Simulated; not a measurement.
**Al$_{7}$P$_{8}$: a changed input and its effect**

System: Al$_{7}$P$_{8}$ (defect cell, 15 atoms in the cell, total charge −3).
Method of run 1: DFT PBE, scalar-relativistic, plane waves, PAW, PAW set soft_1, no spin polarisation.

The structure derives from an entry of the Crystallography Open Database. Text and figures count atoms from 1; the logs count them from 0 in places.

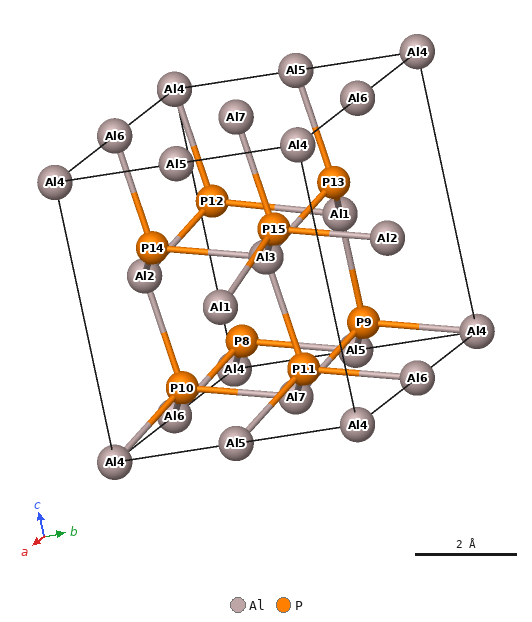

Fig. 1: The structure as given in the input (ball-and-stick view of the cell of the calculation, seen slightly off an axis; atoms are numbered from 1 in the order of the input). Near neighbours in the crystal (not all of them lie inside the picture): Al has 4 P at 2.01 to 2.80 Å; P has 3 Al at 2.01 to 2.80 Å; P has 4 Al at 2.33 to 2.53 Å.

### Input file, run 1
```yaml
crystal:
  lattice:
    - [0.0, 5.5065207351, -5.5065207351]
    - [5.5065207351, 5.5065207351, 0.0]
    - [5.5065207351, 0.0, -5.5065207351]
  atoms:
    - { symbol: Al, position: [0.0160515781, 0.5625, 0.4839484219] }
    - { symbol: Al, position: [0.5, 0.0, 0.5] }
    - { symbol: Al, position: [0.5, 0.5, 0.5] }
    - { symbol: Al, position: [0.0, 0.0, 1.0] }
    - { symbol: Al, position: [0.0, 0.5, 1.0] }
    - { symbol: Al, position: [0.5, 0.0, 1.0] }
    - { symbol: Al, position: [0.5, 0.5, 1.0] }
    - { symbol: P, position: [0.125, 0.125, 0.125] }
    - { symbol: P, position: [0.125, 0.625, 0.125] }
    - { symbol: P, position: [0.625, 0.125, 0.125] }
    - { symbol: P, position: [0.625, 0.625, 0.125] }
    - { symbol: P, position: [0.125, 0.125, 0.625] }
    - { symbol: P, position: [0.125, 0.625, 0.625] }
    - { symbol: P, position: [0.625, 0.125, 0.625] }
    - { symbol: P, position: [0.625, 0.625, 0.625] }
total_charge: -3
basis:
  ecutwfc: 420
kpoints:
  mp_grid: { grid: [4, 4, 4] }
hamiltonian:
  xc: pbe
  pseudopotentials: { kind: paw, paw: { folder: soft_1 } }
scf:
  occupations: { method: gaussian, width: 0.05 }
output:
  forces: true
  stress: true
  eigenvalues: true
```

Launched with:
```bash
dft run input.yaml --threads 4 --pin off --max-ram 8192MiB --backend cpu --events-out ev --progress --plain --runs-dir out
```

Hardware: 4 threads of AMD EPYC (Zen 5), 32 GiB of memory available, shared host.

### Output, shortened to warnings, some set-up lines, iterations and results (run 1)
```
Basis set: ecut = 420 eV, 6423 PW (Γ), exchange–correlation on 108×108×108 points (8 copies of the dense FFT grid, shifted against one another)
Symmetry: 1 space group operations
k-points: 36 of 64 (time reversal used)
Initial density: superposition of atomic densities (chi_scale 0.1, normalization cell, long waves kept (reshape's long-wave potential 0.03 eV rms))
[...]
SCF iter   1: F=—  HF=-9798.993632 eV  |F-HF|=—  |Δ(HF+E_count)|=         —  Δρ=3.73e-2  dr2=7.12e0  ethr=3.10e-3  ⟨swp⟩=12.1  Hψ=11295  notcnv=0  defer=13
SCF iter   2: F=—  HF=-9797.510146 eV  |F-HF|=—  |Δ(HF+E_count)|=    1.48e0  Δρ=2.07e-2  dr2=1.85e0  ethr=3.10e-3  ⟨swp⟩=3.3  Hψ=3170  notcnv=0  defer=291
SCF iter   3: F=—  HF=-9797.064321 eV  |F-HF|=—  |Δ(HF+E_count)|=   4.46e-1  Δρ=3.18e-3  dr2=4.79e-2  ethr=2.89e-3  ⟨swp⟩=2.9  Hψ=2517  notcnv=0  defer=291
SCF iter   4: F=—  HF=-9797.067244 eV  |F-HF|=—  |Δ(HF+E_count)|=   2.92e-3  Δρ=7.35e-4  dr2=2.91e-3  ethr=7.49e-5  ⟨swp⟩=4.1  Hψ=3285  notcnv=0  defer=91
SCF iter   5: F=—  HF=-9797.068883 eV  |F-HF|=—  |Δ(HF+E_count)|=   1.64e-3  Δρ=2.41e-4  dr2=3.56e-4  ethr=4.55e-6  ⟨swp⟩=2.0  Hψ=2213  notcnv=0  defer=55
SCF iter   6: F=—  HF=-9797.069106 eV  |F-HF|=—  |Δ(HF+E_count)|=   2.23e-4  Δρ=8.34e-5  dr2=6.61e-5  ethr=5.56e-7  ⟨swp⟩=2.0  Hψ=2437  notcnv=0  defer=55
SCF iter   7: F=—  HF=-9797.069185 eV  |F-HF|=—  |Δ(HF+E_count)|=   7.82e-5  Δρ=3.25e-5  dr2=8.21e-6  ethr=1.03e-7  ⟨swp⟩=2.0  Hψ=2296  notcnv=0  defer=55
SCF iter   8: F=—  HF=-9797.069184 eV  |F-HF|=—  |Δ(HF+E_count)|=   2.16e-7  Δρ=7.44e-6  dr2=3.23e-7  ethr=1.28e-8  ⟨swp⟩=2.0  Hψ=2286  notcnv=0  defer=55
SCF iter   9: F=-9797.069185 eV  HF=-9797.069184 eV  |F-HF|=1.94e-8  |Δ(HF+E_count)|=   1.53e-7  Δρ=2.49e-6  dr2=3.51e-8  ethr=1.56e-10  ⟨swp⟩=17.0  Hψ=8060  notcnv=0
SCF 1 converged in 9 iterations: F = -9797.069185 eV  dr2 = 3.51e-8
SCF converged after 9 iterations
Free energy (F): -9797.069185 eV
Harris-Foulkes:  -9797.069184 eV  (|F-HF|=1.94e-8)
Internal energy: -9797.067209 eV  (E = F + TS)
E sigma→0 (E₀):  -9797.068197 eV
Entropy (-TS):   -0.001975 eV (-0.132 meV/atom)
Fermi energy:    5.758080 eV
--- Per-component energies (eV) ---
  E_band       = 1.370827
  E_kinetic    = 737.889985
  E_local      = -698.400626  (includes V_loc(G=0)·N_el)
  E_nonlocal   = 337.677548
  E_hartree    = 217.366929
  E_xc         = -870.541712
  E_vxc        = -722.166550  (∫ρ·V_xc dr)
  E_paw        = -7754.327383  (= ΣΔE_a)
  E_vpaw       = -88.364642  (= ΣTr[D̂ρ^β])
  E_aug_tail   = -0.000017  (compensation charges beyond the density's cutoff)
  E_ewald      = -1766.731932
  E_smearing   = -0.001975  (= −TS)
  E_closure    = -0.000000  (closes the sum)
  E_deformation_potential = -33.149364  (in the stress; not in F)
  Σ components = -9797.069185   (vs F -9797.069185, Δ=0.00e0)
--- Forces (eV/Å), atoms counted from 1 ---
  atom   1  Al    -2.96999548    -4.12427186     1.80174671
  atom   2  Al     1.67200863    -0.44802772     0.15233770
  atom   3  Al    -0.16939645    -1.23848859    -0.32560787
  atom   4  Al    -0.32255596     1.77505229     0.27200082
  atom   5  Al    -1.32665943    -0.34691962    -0.20824625
  atom   6  Al     0.06058242     0.11587669     1.56483988
  atom   7  Al    -0.15656096     0.05902736     0.11129569
  atom   8  P      0.48488870    -0.29127508    -0.35820790
  atom   9  P      0.00895100     0.26230457     0.12284835
  atom  10  P     -0.03326945    -0.06055909    -0.07252491
  atom  11  P      0.06873223     0.06561260    -0.04490685
  atom  12  P      0.10752124     0.26903588     0.51821374
  atom  13  P      3.08157141     2.86043561    -2.86024087
  atom  14  P     -0.28616428     0.45732879    -0.36126530
  atom  15  P     -0.21964532     0.64487828    -0.31229444
  max |Σ_I F_I| component: 1.15e-5 eV/Å
--- Stress (GPa, compression-positive) ---
       -3.042964       0.864183      -2.076708
        0.864191      -3.854461      -1.559159
       -2.076721      -1.559154      -2.150448
  P = ⅓ Tr σ = -3.0160 GPa (-30.160 kbar)
```

For run 2 the input was changed thus:
```diff
-    - { symbol: Al, position: [0.0160515781, 0.5625, 0.4839484219] }
+    - { symbol: Al, position: [0.0321031562, 0.5, 0.4678968438] }
-  mp_grid: { grid: [4, 4, 4] }
+  mp_grid: { grid: [4, 4, 4], shift: [0.5, 0.5, 0.5] }
```

Predict how the results change.

With the same functional and potentials, run 2 lies 56.9 meV per atom lower (other lines of the input change too). The largest force goes from 5.392 to 3.766 eV/Å. The number of SCF iterations is the same. The irreducible k-points go from 36 to 32.

### Output, shortened to warnings, some set-up lines, iterations and results (run 2)
```
Warning: crystal.symmetry: narrowed to the stabiliser of the k-point mesh — unitary ops 2 → 1; excluded 1 operation that carries a point of the 4×4×4 mesh (shift [0.5, 0.5, 0.5]) off the mesh (the run samples exactly the mesh kpoints.mp_grid names, as under crystal.symmetry.detect: false, and its converged state has the mesh's symmetry, not the crystal's; ε∞, the Born charges and the force …
Basis set: ecut = 420 eV, 6423 PW (Γ), exchange–correlation on 108×108×108 points (8 copies of the dense FFT grid, shifted against one another)
Symmetry: 1 space group operations
k-points: 32 of 64 (time reversal used)
Initial density: superposition of atomic densities (chi_scale 0.1, normalization cell, long waves kept (reshape's long-wave potential 0.03 eV rms))
[...]
SCF iter   1: F=—  HF=-9799.721601 eV  |F-HF|=—  |Δ(HF+E_count)|=         —  Δρ=3.66e-2  dr2=6.73e0  ethr=3.10e-3  ⟨swp⟩=11.6  Hψ=9943  notcnv=0  defer=13
SCF iter   2: F=—  HF=-9798.367008 eV  |F-HF|=—  |Δ(HF+E_count)|=    1.35e0  Δρ=2.06e-2  dr2=1.84e0  ethr=3.10e-3  ⟨swp⟩=3.4  Hψ=2804  notcnv=0  defer=258
SCF iter   3: F=—  HF=-9797.916442 eV  |F-HF|=—  |Δ(HF+E_count)|=   4.51e-1  Δρ=2.91e-3  dr2=4.70e-2  ethr=2.88e-3  ⟨swp⟩=2.8  Hψ=2169  notcnv=0  defer=258
SCF iter   4: F=—  HF=-9797.920087 eV  |F-HF|=—  |Δ(HF+E_count)|=   3.64e-3  Δρ=7.72e-4  dr2=2.70e-3  ethr=7.35e-5  ⟨swp⟩=4.1  Hψ=2979  notcnv=0  defer=94
SCF iter   5: F=—  HF=-9797.921857 eV  |F-HF|=—  |Δ(HF+E_count)|=   1.77e-3  Δρ=2.06e-4  dr2=3.29e-4  ethr=4.21e-6  ⟨swp⟩=2.0  Hψ=1992  notcnv=0  defer=62
SCF iter   6: F=—  HF=-9797.922024 eV  |F-HF|=—  |Δ(HF+E_count)|=   1.68e-4  Δρ=5.73e-5  dr2=2.23e-5  ethr=5.15e-7  ⟨swp⟩=2.0  Hψ=2085  notcnv=0  defer=62
SCF iter   7: F=—  HF=-9797.922098 eV  |F-HF|=—  |Δ(HF+E_count)|=   7.41e-5  Δρ=2.07e-5  dr2=2.60e-6  ethr=3.49e-8  ⟨swp⟩=2.0  Hψ=2109  notcnv=0  defer=62
SCF iter   8: F=—  HF=-9797.922099 eV  |F-HF|=—  |Δ(HF+E_count)|=   2.35e-7  Δρ=5.05e-6  dr2=1.59e-7  ethr=4.07e-9  ⟨swp⟩=2.2  Hψ=2164  notcnv=0  defer=62
SCF iter   9: F=-9797.922099 eV  HF=-9797.922099 eV  |F-HF|=3.13e-9  |Δ(HF+E_count)|=   8.88e-8  Δρ=1.87e-6  dr2=2.71e-8  ethr=1.56e-10  ⟨swp⟩=17.3  Hψ=7125  notcnv=0
SCF 1 converged in 9 iterations: F = -9797.922099 eV  dr2 = 2.71e-8
SCF converged after 9 iterations
Free energy (F): -9797.922099 eV
Harris-Foulkes:  -9797.922099 eV  (|F-HF|=3.13e-9)
Internal energy: -9797.920690 eV  (E = F + TS)
E sigma→0 (E₀):  -9797.921394 eV
Entropy (-TS):   -0.001409 eV (-0.094 meV/atom)
Fermi energy:    5.697284 eV
--- Per-component energies (eV) ---
  E_band       = 1.816271
  E_kinetic    = 736.934759
  E_local      = -695.253465  (includes V_loc(G=0)·N_el)
  E_nonlocal   = 336.859161
  E_hartree    = 216.684616
  E_xc         = -870.359693
  E_vxc        = -721.970627  (∫ρ·V_xc dr)
  E_paw        = -7754.059909  (= ΣΔE_a)
  E_vpaw       = -88.124090  (= ΣTr[D̂ρ^β])
  E_aug_tail   = -0.000018  (compensation charges beyond the density's cutoff)
  E_ewald      = -1768.726143
  E_smearing   = -0.001409  (= −TS)
  E_closure    = -0.000000  (closes the sum)
  E_deformation_potential = -33.149364  (in the stress; not in F)
  Σ components = -9797.922099   (vs F -9797.922099, Δ=0.00e0)
--- Forces (eV/Å), atoms counted from 1 ---
  atom   1  Al     1.98557133    -2.01249864    -2.48729459
  atom   2  Al     1.52591486    -0.17992213    -0.10073907
  atom   3  Al     0.16755642    -1.51101409    -0.11186843
  atom   4  Al     0.14274327     1.73099769     0.13362186
  atom   5  Al    -1.71543179    -0.16007400     0.11929546
  atom   6  Al    -0.05727904     0.05543160     1.60879840
  atom   7  Al    -0.23129904     0.23022529     0.01348562
  atom   8  P      0.42555683    -0.41912330    -0.41813704
  atom   9  P     -0.99948439     1.00574104     1.15312733
  atom  10  P     -0.03893434    -0.07844346    -0.06392413
  atom  11  P      0.08210226     0.04006905    -0.06185749
  atom  12  P     -0.55889250    -0.19501788     0.45808406
  atom  13  P      0.19066422     0.56682458     0.45596728
  atom  14  P     -0.39598676     0.39880065    -0.41508340
  atom  15  P     -0.52283272     0.52803002    -0.28346889
  max |Σ_I F_I| component: 3.14e-5 eV/Å
--- Stress (GPa, compression-positive) ---
       -3.853325      -0.304034      -0.510653
       -0.304034      -3.864693       0.485775
       -0.510645       0.485767      -3.623077
  P = ⅓ Tr σ = -3.7804 GPa (-37.804 kbar)
```

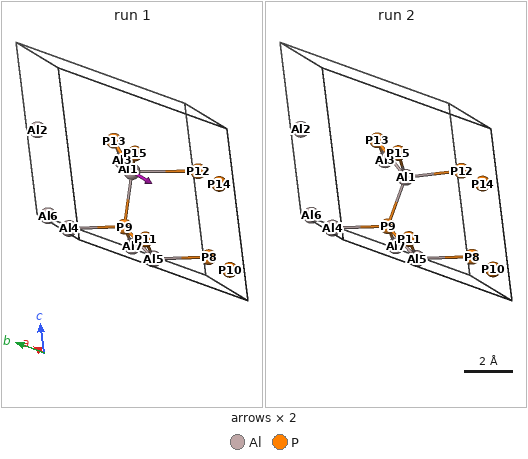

Fig. 2: The two input geometries at one scale (ball-and-stick view of the cell of the calculation (origin shifted), seen at an oblique angle). The pink arrows on the first give the shifts of the atoms relative to the cell, magnified 2 times. Al1 moves most: 0.50 Å. P stays in place. The cell stays as it was. Among the contacts that change: Al1–P12 2.799 → 2.397 Å, Al1–P13 2.011 → 2.397 Å, Al1–P9 2.335 → 2.185 Å, Al1–P15 2.535 → 2.593 Å.

### The two runs side by side

```tsv
quantity	run 1	run 2
outcome	converged	converged
free energy per atom (eV)	−653.1379	−653.1948
largest force (eV/Å)	5.392	3.766
SCF iterations	9	9
irreducible k-points	36	32
plane waves at Γ	6423	6423
wall time (shared host)	3.6 s	3.7 s
```

For run 2: Warnings: the k-point mesh lowers the symmetry that the run can use.
